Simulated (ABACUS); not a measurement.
Electronic-structure run of Pa

Pa (I4/mmm, 1 atom in the cell), computed with Kohn-Sham DFT of a periodic cell, PBE, PseudoDojo NC SR 0.4.1 PBE standard, unnamed-code NC actinides, no spin polarisation (ABACUS 3.10.1).

The structure derives from an entry of the Crystallography Open Database. It belongs to a series of runs on one base structure; here: bands on the converged density.

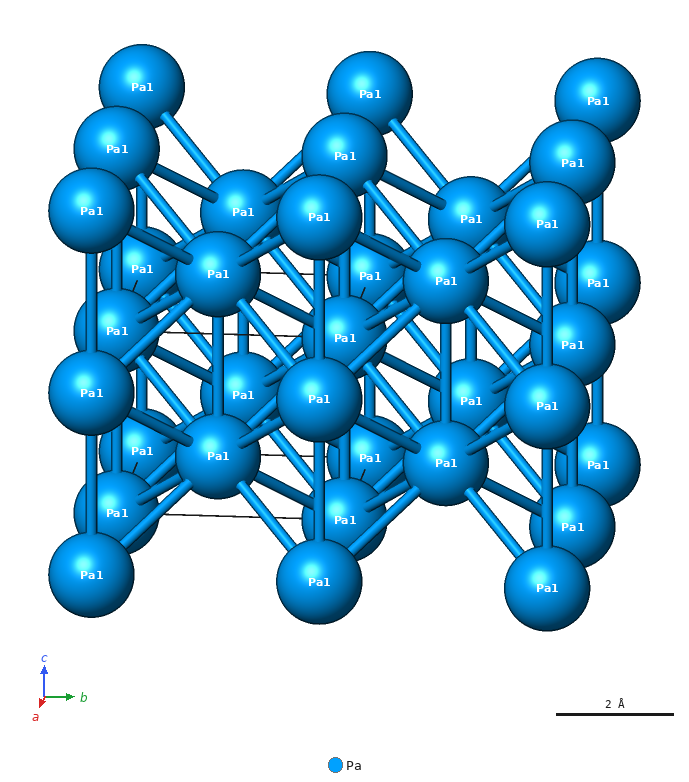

The structure (ball-and-stick view of the cell 2 times as large as that of the calculation, set on its symmetry axes, repeated 2 × 2 × 2, seen at an oblique angle; atoms are numbered from 1 in the order of the input). Near neighbours in the crystal (not all of them lie inside the picture): Pa has 10 Pa at 3.21 to 3.24 Å.

Key numbers

- outcome: converged
- space group (tolerance 0.01 Å): I4/mmm (139)
- electrons treated: 23
- Fermi energy of the self-consistent step: 24.337 eV
- hardware: 4 threads of Intel Xeon @ 2.90GHz (Ice Lake), 192 GiB of memory available, shared host
- wall time: 2.3 s (CPU time 8.9 s)
- peak memory: 0.44 GiB

Points of doubt noted for this run: home made orbitals. Spin–orbit coupling is left out, which matters for Pa.

The input
```
INPUT_PARAMETERS
suffix              Pa
calculation         nscf
basis_type          lcao
pseudo_dir          ./
orbital_dir         ./
symmetry            -1
dft_functional      pbe
ecutwfc             100.0
pseudo_rcut         10
nspin               1
nbands              22
ks_solver           genelpa
smearing_method     fd
smearing_sigma      0.00367493
scf_thr             1e-07
scf_nmax            100
mixing_type         broyden
mixing_beta         0.7
init_chg            file
out_band            1
```

File STRU
```
ATOMIC_SPECIES
Pa 231.0359 Pa.upf

NUMERICAL_ORBITAL
Pa_confined-atom_8au_4s3p4d3f.orb

LATTICE_CONSTANT
1.8897261246

LATTICE_VECTORS
-1.9625000000 1.9625000000 1.6190000000
1.9625000000 -1.9625000000 1.6190000000
1.9625000000 1.9625000000 -1.6190000000

ATOMIC_POSITIONS
Direct

Pa
0.0
1
0.0000000000 0.0000000000 0.0000000000 1 1 1
```

File KPT
```
K_POINTS
11
Line
0.00000000 0.00000000 0.00000000 10 // G
0.00000000 0.00000000 0.50000000 10 // X
-0.50000000 0.50000000 0.50000000 10 // M
0.00000000 0.00000000 0.00000000 10 // G
0.42014311 0.42014311 -0.42014311 10 // Z
0.25000000 0.25000000 0.25000000 10 // P
0.00000000 0.50000000 0.00000000 10 // N
-0.42014311 0.57985689 0.42014311 10 // Z1
-0.50000000 0.50000000 0.50000000 1 // M
0.00000000 0.00000000 0.50000000 10 // X
0.25000000 0.25000000 0.25000000 1 // P
```

Run as:
```bash
OMP_NUM_THREADS=1 mpirun -np 4 abacus > log
```

What the program printed
```
ABACUS v3.10.1

               Atomic-orbital Based Ab-initio Computation at UStc

 ------------------------------------------------------------------------------------

 READING GENERAL INFORMATION
                           global_out_dir = OUT.Pa/
                           global_in_card = INPUT
                               pseudo_dir = ./
                              orbital_dir = ./
                                    DSIZE = 4
                                    GSIZE = 1

 READING UNITCELL INFORMATION
                                    ntype = 1
                  lattice constant (Bohr) = 1.88973
              lattice constant (Angstrom) = 1

 READING ATOM TYPE 1
                               atom label = Pa
                      L=0, number of zeta = 4
                      L=1, number of zeta = 3
                      L=2, number of zeta = 4
                      L=3, number of zeta = 3
             number of atom for this type = 1

                        TOTAL ATOM NUMBER = 1
DIRECT COORDINATES
    atom                   x                   y                   z     mag                  vx                  vy                  vz
taud_Pa1            0.0000000000        0.0000000000        0.0000000000  0.0000        0.0000000000        0.0000000000        0.0000000000

                          Volume (Bohr^3) = 168.315
                             Volume (A^3) = 24.9417

 Lattice vectors: (Cartesian coordinate: in unit of a_0)
              -1.9625             +1.9625              +1.619
              +1.9625             -1.9625              +1.619
              +1.9625             +1.9625              -1.619
 Reciprocal vectors: (Cartesian coordinate: in unit of 2 pi/a_0)
                   +0           +0.254777           +0.308833
            +0.254777                  +0           +0.308833
            +0.254777           +0.254777                  +0
 The esolver type has been set to : ksdft_lcao

                PAO radial cut off (Bohr) = 10

 Read in pseudopotential file is Pa.upf
                     pseudopotential type = NC
          exchange-correlation functional = PBE
                 nonlocal core correction = 1
                        valence electrons = 23
                                     lmax = 3
                           number of zeta = 6
                     number of projectors = 8
                           L of projector = 0
                           L of projector = 0
                           L of projector = 1
                           L of projector = 1
                           L of projector = 2
                           L of projector = 2
                           L of projector = 3
                           L of projector = 3
     initial pseudo atomic orbital number = 22

 SETUP THE ELECTRONS NUMBER
            electron number of element Pa = 23
      total electron number of element Pa = 23
            AUTOSET number of electrons:  = 23
                           occupied bands = 12
                                   NLOCAL = 54
                                   NBANDS = 22
                                   NBANDS = 22
                                   NLOCAL = 54

%%%%%%%%%%%%%%%%%%%%%%%%%%%%%%%%%%%%%%%%%%%%%%%%%%%%%%%%%%%%%%%%%%%%%%%%%%%%%%%%%%%%%%%%%%%%%%%%%%%%%%%%%%
 Warning: the number of valence electrons in pseudopotential > 5 for Pa: [Rn] 5f2 6d1 7s2
 Pseudopotentials with additional electrons can yield (more) accurate outcomes, but may be less efficient.
 If you're confident that your chosen pseudopotential is appropriate, you can safely ignore this warning.
%%%%%%%%%%%%%%%%%%%%%%%%%%%%%%%%%%%%%%%%%%%%%%%%%%%%%%%%%%%%%%%%%%%%%%%%%%%%%%%%%%%%%%%%%%%%%%%%%%%%%%%%%%

 SETUP THE PLANE WAVE BASIS
 energy cutoff for charge/potential (unit:Ry) = 400
            fft grid for charge/potential = [ 40, 40, 40 ]
                        fft grid division = [ 5, 5, 5 ]
        big fft grid for charge/potential = [ 8, 8, 8 ]
                                     nbxx = 128
                                     nrxx = 16000

 SETUP PLANE WAVES FOR CHARGE/POTENTIAL
                    number of plane waves = 22823
                         number of sticks = 1027

 PARALLEL PW FOR CHARGE/POTENTIAL
     PROC   COLUMNS(POT)             PW
        1            256           5705
        2            257           5706
        3            257           5706
        4            257           5706
 --------------- sum -------------------
        4           1027          22823
                            number of |g| = 1212
                                  max |g| = 36.1555
                                  min |g| = 0.129823

----------- Double Check Mixing Parameters Begin ------------
mixing_type: broyden
mixing_beta: 0.7
mixing_gg0: 1
mixing_gg0_min: 0.1
mixing_ndim: 8
----------- Double Check Mixing Parameters End ------------

 SETUP K-POINTS
                                    nspin = 1
                                   nkstot = 92
K-POINTS DIRECT COORDINATES
 KPOINTS    DIRECT_X    DIRECT_Y    DIRECT_Z  WEIGHT
       1  0.00000000  0.00000000  0.00000000  1.0000
       2  0.00000000  0.00000000  0.05000000  1.0000
       3  0.00000000  0.00000000  0.10000000  1.0000
       4  0.00000000  0.00000000  0.15000000  1.0000
       5  0.00000000  0.00000000  0.20000000  1.0000
       6  0.00000000  0.00000000  0.25000000  1.0000
       7  0.00000000  0.00000000  0.30000000  1.0000
       8  0.00000000  0.00000000  0.35000000  1.0000
       9  0.00000000  0.00000000  0.40000000  1.0000
      10  0.00000000  0.00000000  0.45000000  1.0000
      11  0.00000000  0.00000000  0.50000000  1.0000
      12 -0.05000000  0.05000000  0.50000000  1.0000
      13 -0.10000000  0.10000000  0.50000000  1.0000
      14 -0.15000000  0.15000000  0.50000000  1.0000
      15 -0.20000000  0.20000000  0.50000000  1.0000
      16 -0.25000000  0.25000000  0.50000000  1.0000
      17 -0.30000000  0.30000000  0.50000000  1.0000
      18 -0.35000000  0.35000000  0.50000000  1.0000
      19 -0.40000000  0.40000000  0.50000000  1.0000
      20 -0.45000000  0.45000000  0.50000000  1.0000
      21 -0.50000000  0.50000000  0.50000000  1.0000
      22 -0.45000000  0.45000000  0.45000000  1.0000
      23 -0.40000000  0.40000000  0.40000000  1.0000
      24 -0.35000000  0.35000000  0.35000000  1.0000
      25 -0.30000000  0.30000000  0.30000000  1.0000
      26 -0.25000000  0.25000000  0.25000000  1.0000
      27 -0.20000000  0.20000000  0.20000000  1.0000
      28 -0.15000000  0.15000000  0.15000000  1.0000
      29 -0.10000000  0.10000000  0.10000000  1.0000
      30 -0.05000000  0.05000000  0.05000000  1.0000
[... 62 further k points ...]

           k-point number in this process = 92
       minimum distributed K point number = 92

[... K-POINTS CARTESIAN COORDINATES: 92 rows ...]

[... K-POINTS DIRECT COORDINATES: 92 rows ...]

 SETUP PLANE WAVES FOR WAVE FUNCTIONS
     energy cutoff for wavefunc (unit:Ry) = 100
              fft grid for wave functions = [ 40, 40, 40 ]
                    number of plane waves = 3663
                         number of sticks = 301

 PARALLEL PW FOR WAVE FUNCTIONS
     PROC   COLUMNS(POT)             PW
        1             76            918
        2             75            915
        3             75            915
        4             75            915
 --------------- sum -------------------
        4            301           3663

 SET NONLOCAL PSEUDOPOTENTIAL PROJECTORS
 max number of nonlocal projetors among all species is 8

 -------------------------------------------
 NONSELF-CONSISTENT
 -------------------------------------------

 SETUP SEARCHING RADIUS FOR PROGRAM TO SEARCH ADJACENT ATOMS
                  longest orb rcut (Bohr) = 8
   longest nonlocal projector rcut (Bohr) = 2.18
                     search radius (Bohr) = 20.4
              searching radius is (Bohr)) = 20.4
         searching radius unit is (Bohr)) = 1.89
                         PeriodicBoundary = 1
                        Radius(unit:lat0) = 10.8
                                   glayer = [ 6, 6, 5 ]
                             glayer_minus = [ 5, 5, 4 ]

Find the coordinate range of the input atom(unit:lat0).
                                  min_tau = [ -27.5, -27.5, -22.7 ]
                                  max_tau = [ 27.5, 27.5, 22.7 ]
                                BoxNumber = [ 11, 11, 9 ]

 SETUP EXTENDED REAL SPACE GRID FOR GRID INTEGRATION
                          real space grid = [ 40, 40, 40 ]
                 big cell numbers in grid = [ 8, 8, 8 ]
             meshcell numbers in big cell = [ 5, 5, 5 ]
                        extended fft grid = [ 14, 14, 13 ]
                dimension of extened grid = [ 37, 37, 35 ]
                            UnitCellTotal = 125
              Atom number in sub-FFT-grid = 1
    Local orbitals number in sub-FFT-grid = 54
                                ParaV.nnr = 82377
                                 init_chg = file
 try to read charge from file
 Read in the charge density: OUT.Pa//Pa-CHARGE-DENSITY.restart

 LCAO ALGORITHM --------------- ION=   1  ELEC=   1--------------------------------
[... levels at 92 k points of this process ...]

 Density error is 0.00000000000
----------------------------------------------------------
     Energy           Rydberg                 eV
----------------------------------------------------------
 E_KohnSham     -386.7438084828      -5261.9194615869
 E_KS(sigma->0) -386.7429869476      -5261.9082840266
 E_Harris       -386.7438084828      -5261.9194615869
 E_band         -39.4988689551       -537.4096823447
 E_one_elec     -139.3528501532      -1895.9927946243
 E_Hartree      70.5847176359        960.3543515691
 E_xc           -41.6440801985       -566.5967786685
 E_Ewald        -276.3299526965      -3759.6618847427
 E_entropy(-TS) -0.0016430705        -0.0223551205
 E_descf        0.0000000000         0.0000000000
 E_exx          0.0000000000         0.0000000000
 E_Fermi        1.8004917252         24.4969466643
----------------------------------------------------------

 charge density convergence is achieved
 final etot is -5261.9194616 eV
 EFERMI = 24.496946664 eV

 STATE ENERGY(eV) AND OCCUPATIONS    NSPIN == 1
 1/92 kpoint (Cartesian) = 0.0000 0.0000 0.0000 (721 pws)
       1       -65.4265      0.0217391
       2       -65.3613      0.0217391
       3       -65.3484      0.0217391
       4       -65.3484      0.0217391
       5       -65.3349      0.0217391
       6       -17.6546      0.0217391
       7        7.81944      0.0217391
       8        7.81944      0.0217391
       9        8.28190      0.0217391
      10        19.7138      0.0217391
      11        23.9727      0.0217385
      12        23.9727      0.0217385
      13        24.2397      0.0216132
      14        24.9090    5.72710e-06
      15        26.1904    4.24435e-17
      16        26.1904    4.24435e-17
      17        27.1187    3.67245e-25
      18        27.2005    7.15220e-26
      19        27.2074    6.22499e-26
      20        27.5680    4.59998e-29
      21        27.5680    4.59998e-29
      22        31.8095    6.63092e-66

 2/92 kpoint (Cartesian) = 0.012739 0.012739 0.0000 (720 pws)
       1       -65.4265      0.0217391
       2       -65.3612      0.0217391
       3       -65.3484      0.0217391
       4       -65.3483      0.0217391
       5       -65.3349      0.0217391
       6       -17.6450      0.0217391
       7        7.69396      0.0217391
       8        7.82536      0.0217391
       9        8.25969      0.0217391
      10        19.8642      0.0217391
      11        23.8493      0.0217391
      12        23.9690      0.0217386
      13        24.3949      0.0192412
      14        24.9178    4.80212e-06
      15        26.1873    4.51566e-17
      16        26.1919    4.12432e-17
      17        26.8454    8.68213e-23
      18        27.1528    1.85773e-25
      19        27.2129    5.58666e-26
      20        27.5359    8.72868e-29
      21        28.0030    7.65547e-33
      22        31.7854    1.07194e-65

 3/92 kpoint (Cartesian) = 0.025478 0.025478 0.0000 (719 pws)
       1       -65.4266      0.0217391
       2       -65.3609      0.0217391
       3       -65.3484      0.0217391
       4       -65.3480      0.0217391
       5       -65.3351      0.0217391
       6       -17.6171      0.0217391
       7        7.34669      0.0217391
       8        7.84256      0.0217391
       9        8.19604      0.0217391
      10        20.2644      0.0217391
      11        23.7057      0.0217391
      12        23.9585      0.0217387
      13        24.6415     0.00114382
      14        24.9442    2.83506e-06
      15        26.1811    5.11119e-17
      16        26.2180    2.44596e-17
      17        26.4744    1.45105e-19
      18        27.1498    1.97106e-25
      19        27.2453    2.92252e-26
      20        27.4445    5.43911e-28
      21        28.6997    6.80507e-39
      22        31.7095    4.89092e-65

 4/92 kpoint (Cartesian) = 0.038217 0.038217 0.0000 (714 pws)
       1       -65.4268      0.0217391
       2       -65.3606      0.0217391
       3       -65.3484      0.0217391
       4       -65.3476      0.0217391
       5       -65.3352      0.0217391
       6       -17.5732      0.0217391
       7        6.84753      0.0217391
       8        7.86945      0.0217391
       9        8.09885      0.0217391
      10        20.7719      0.0217391
      11        23.6684      0.0217391
      12        23.9427      0.0217388
      13        24.8788    1.04807e-05
      14        24.9878    1.18418e-06
      15        26.1777    5.47256e-17
      16        26.1801    5.22042e-17
      17        26.3333    2.43838e-18
      18        27.1482    2.03485e-25
      19        27.2870    1.26837e-26
      20        27.3048    8.87896e-27
      21        29.5300    4.17206e-46
      22        31.5720    7.66308e-64

 5/92 kpoint (Cartesian) = 0.050955 0.050955 0.0000 (711 pws)
       1       -65.4269      0.0217391
       2       -65.3601      0.0217391
       3       -65.3484      0.0217391
       4       -65.3471      0.0217391
       5       -65.3353      0.0217391
       6       -17.5172      0.0217391
       7        6.27498      0.0217391
       8        7.90359      0.0217391
       9        7.97921      0.0217391
      10        21.1918      0.0217391
      11        23.8081      0.0217391
      12        23.9239      0.0217389
      13        25.0483    3.53195e-07
      14        25.0739    2.11660e-07
      15        25.9511    5.08553e-15
      16        26.1939    3.95612e-17
      17        26.6287    6.61827e-21
      18        27.1306    2.89252e-25
      19        27.1466    2.10098e-25
      20        27.3260    5.81592e-27
      21        30.4805    2.31807e-54
      22        31.3629    5.01335e-62

 6/92 kpoint (Cartesian) = 0.063694 0.063694 0.0000 (708 pws)
       1       -65.4271      0.0217391
       2       -65.3596      0.0217391
       3       -65.3484      0.0217391
       4       -65.3465      0.0217391
       5       -65.3354      0.0217391
       6       -17.4542      0.0217391
       7        5.69647      0.0217391
       8        7.84988      0.0217391
       9        7.94147      0.0217391
      10        21.4011      0.0217391
      11        23.9047      0.0217390
      12        24.0921      0.0217325
      13        25.1249    7.64220e-08
      14        25.2477    6.54706e-09
      15        25.7824    1.48699e-13
      16        26.2291    1.95671e-17
      17        26.9354    1.43605e-23
      18        27.1450    2.16956e-25
      19        27.1466    2.10003e-25
      20        27.3706    2.38470e-27
      21        31.0830    1.35448e-59
      22        31.5328    1.67572e-63

[... levels at 86 further k points ...]

 --------------------------------------------
 !FINAL_ETOT_IS -5261.919461586866 eV
 --------------------------------------------

 Output bands in file: OUT.Pa/BANDS_1.dat
```

Standard output
```
ABACUS v3.10.1

               Atomic-orbital Based Ab-initio Computation at UStc

%%%%%%%%%%%%%%%%%%%%%%%%%%%%%%%%%%%%%%%%%%%%%%%%%%%%%%%%%%%%%%%%%%%%%%%%%%%%%%%%%%%%%%%%%%%%%%%%%%%%%%%%%
 Warning: the number of valence electrons in pseudopotential > 5 for Pa: [Rn] 5f2 6d1 7s2
 Pseudopotentials with additional electrons can yield (more) accurate outcomes, but may be less efficient.
 If you're confident that your chosen pseudopotential is appropriate, you can safely ignore this warning.
%%%%%%%%%%%%%%%%%%%%%%%%%%%%%%%%%%%%%%%%%%%%%%%%%%%%%%%%%%%%%%%%%%%%%%%%%%%%%%%%%%%%%%%%%%%%%%%%%%%%%%%%%

 UNIFORM GRID DIM        : 40 * 40 * 40
 UNIFORM GRID DIM(BIG)   : 8 * 8 * 8
 ---------------------------------------------------------
 ---------------------------------------------------------
 SPIN    KPOINTS         PROCESSORS  THREADS     NBASE
 1       92              4           4           54
 ---------------------------------------------------------
 Use Systematically Improvable Atomic bases
 ---------------------------------------------------------
 ELEMENT ORBITALS        NBASE       NATOM       XC
 Pa      4s3p4d3f-8au    54          1
 ---------------------------------------------------------
 Initial plane wave basis and FFT box
 ---------------------------------------------------------
 -------------------------------------------
 NONSELF-CONSISTENT :
 -------------------------------------------
 START CHARGE      : file
 ITER       ETOT/eV          EDIFF/eV         DRHO     TIME/s
 GE1     -5.26191946e+03   0.00000000e+00   0.0000e+00   1.61
```
